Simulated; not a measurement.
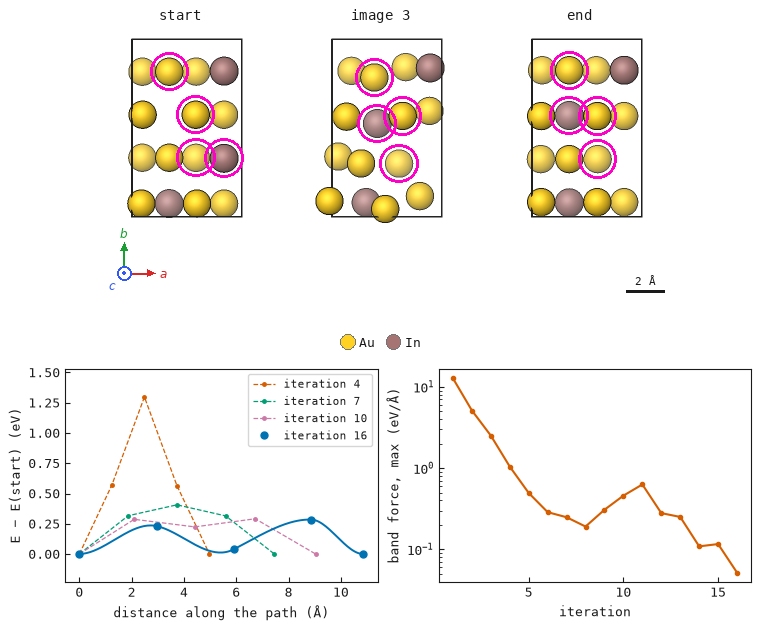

A nudged-elastic-band calculation for a defect cell of composition InAu₄ with an In vacancy (15 atoms in the cell). Images are numbered from 0 (start) to 4 (end). The plot follows the band through its iterations. The picture is a spheres-only view of the simulation cell (origin moved), seen along the c axis. The atoms that move most are ringed.

These are results of DFT, PAW plane waves, PBE, not measurements. Run with plane-wave cutoff 420 eV; k-point mesh 3 × 2 × 3; Fermi-Dirac smearing 0.1 eV; 3 movable images; climbing image; force threshold 0.1 eV/Å; iteration limit 40.

Q: How did the profile develop, and is the result final?

A: The run is converged, with reservations. The band converged in 16 iterations. The largest component of the band force went from 13 to 0.052 eV/Å. The climbing image converged on the top of the path. Its curvatures weren't checked. The force threshold of 0.1 eV/Å is loose, so the barrier is approximate. The first iteration put the highest image at 13.489 eV. The two ends have the same energy, and the highest point, image 3, lies 0.285 eV above the start. The profile has 2 maxima (images 1, 3) with a dip at image 2 (+0.039 eV), so the process runs in steps.

Limits of the set-up: the k-point mesh is coarse for a cell with partly filled bands; the periodic images lie only 5.2 Å apart, so the values are limited by the cell's size.

The run behind this (15 atoms in its input) took 16 min (wall time) on 4 threads of Arm Neoverse V2, with a peak memory of 2.4 GiB. The command was `dft run input.yaml --threads 4 --pin off --max-ram 8192MiB --backend cpu --events-out ev --progress --plain --runs-dir out`. The host was shared, so the time is rough. The program was a development build.
